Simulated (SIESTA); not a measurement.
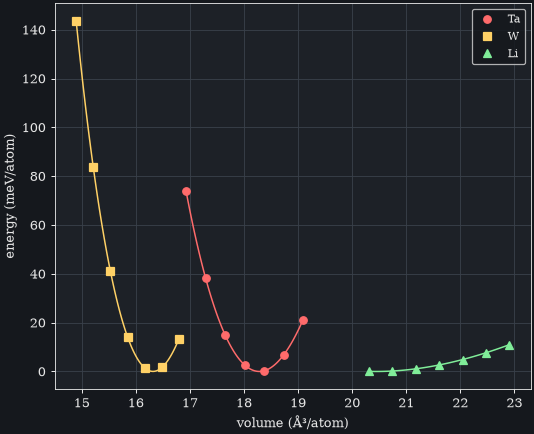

**Figure.** Energy against volume, with one curve for each element, for Li, Ta and W (all in space group Im-3m (No. 229)).

Settings that differ: Ta: k mesh 11×11×11; W: k mesh 12×12×12; Li: k mesh 11×11×11.

The fitted equilibrium volumes, smallest first, are W 16.317, Ta 18.284, Li 20.442 Å³/atom. The fitted bulk moduli, smallest first, are Li 13.9, Ta 205.4, W 318.3 GPa.

Calculation (SIESTA 5.4.2): DFT in numerical atomic orbitals with pseudopotentials, no spin polarisation; energies at scaled volumes of the given cell, shape and fractions fixed, counted from the fit's minimum, third-order Birch-Murnaghan fit. Level: PBE.

```json
{"setting": "occupations", "value": "Fermi–Dirac"}
{"setting": "smearing width", "value": "0.05 eV"}
{"setting": "potentials", "value": "PseudoDojo 0.4 standard, converted to PSML, two zetas on semicore shells"}
```

Note: mulliken charges of long orbitals; short basis over semicore shells (Ta, W).

Wall time of the runs: PBE single point (7 runs), 23 s to 2 min each; PBE equation of state (3 runs), 1.8 to 3.8 min each. They ran on one thread of various Arm Neoverse and Intel Xeon processors. The times give a sense of scale, and aren't a controlled comparison. The hosts were shared with other jobs, which can slow a run.
